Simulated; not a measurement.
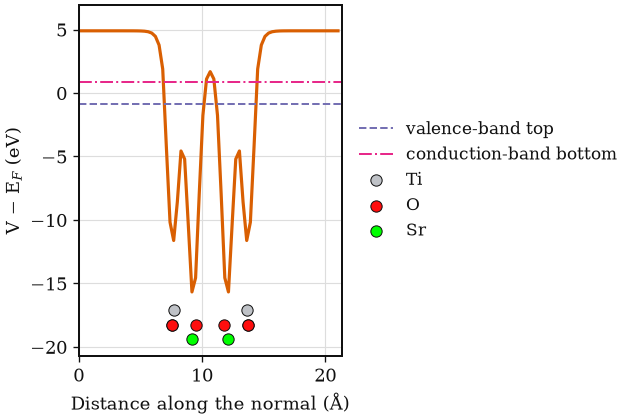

What does the plot show?

Plane-averaged electrostatic potential energy of an electron across the slab; circles at the bottom mark the heights of the atoms (positions after relaxation). System: a (001) slab cut from Sr2TiO4 (I4/mmm), of composition SrTiO3 (not the bulk's), ended by TiO₂ planes, 10 atoms in the cell. Computed with an electronic-structure code: DFT PBE, scalar-relativistic, plane waves, PAW, no spin polarisation, 7×7×1 k mesh, 420 eV cutoff, Gaussian smearing of 0.05 eV.

From the vacuum level at the right face the ionisation potential is 5.80 eV and the electron affinity 4.00 eV; the left face gives the same. The slab's gap, their difference before rounding, is 1.80 eV. The two vacuum levels agree, so the slab has no net dipole along its normal. The outermost atoms are 6.2 Å apart, which leaves 15.1 Å of vacuum in a cell 21.3 Å high.

The PBE relaxation behind this (10 atoms in its input) needed 5 min (wall time) on one thread (processor not recorded). The program was a development build.
